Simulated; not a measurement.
Given this structure:

```yaml
crystal:
  lattice:
    - [2.41724, 0.00000, 0.00000]
    - [-1.20862, 2.09340, 0.00000]
    - [0.00000, 0.00000, 29.34234]
  atoms:
    - { symbol: C, position: [0.66667, 0.33333, 0.59767] }
    - { symbol: C, position: [0.66667, 0.33333, 0.09767] }
    - { symbol: C, position: [0.66667, 0.33333, 0.40233] }
    - { symbol: C, position: [0.66667, 0.33333, 0.90233] }
    - { symbol: C, position: [0.00000, 0.00000, 0.25011] }
    - { symbol: C, position: [0.33333, 0.66667, 0.90233] }
    - { symbol: C, position: [0.00000, 0.00000, 0.75011] }
    - { symbol: C, position: [0.66667, 0.33333, 0.25011] }
    - { symbol: C, position: [0.33333, 0.66667, 0.40233] }
    - { symbol: C, position: [0.33333, 0.66667, 0.75011] }
    - { symbol: C, position: [0.33333, 0.66667, 0.09767] }
    - { symbol: C, position: [0.33333, 0.66667, 0.59767] }
```

Q: Say what kind of structure these coordinates give.

A: The element is carbon. The cell holds twelve atoms. C sits among three C in a trigonal planar arrangement at 1.40 Å. The contacts within bonding distance build C layers parallel to (001).

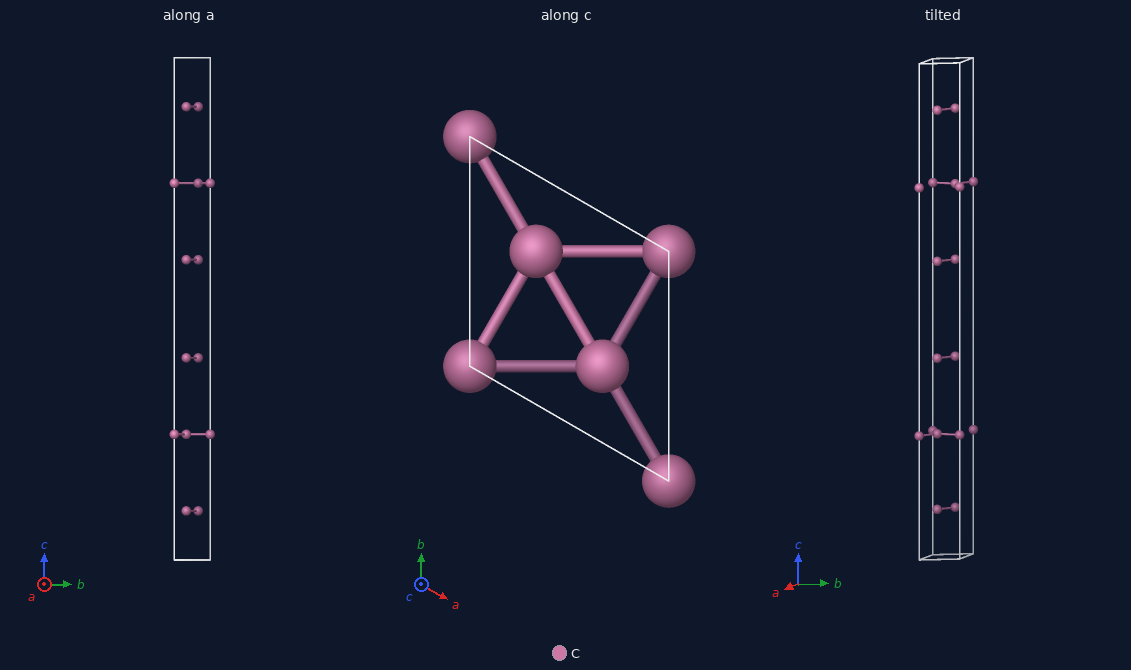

This ball-and-stick model is shown along the a axis, along the c axis and slightly off an axis. One simulation cell is framed, with atoms on its boundary repeated.

The initial geometry was a structure listed in the Materials Project. Later steps of the study changed the cell or its atoms. It was set up as input for a calculation with the program.

The PBE cell relaxation behind this (12 atoms in its input) was stopped at its time limit after 6.1 min of wall time on 2 threads of Intel Xeon Platinum 8259CL (Skylake/Cascade Lake), with a peak memory of 0.65 GiB. Command: `dft run input.yaml --threads 2 --pin off --max-ram 5120MiB --backend cpu --events-out ev --progress --plain --runs-dir out`. The host was shared, so the time is rough. The program was a development build.
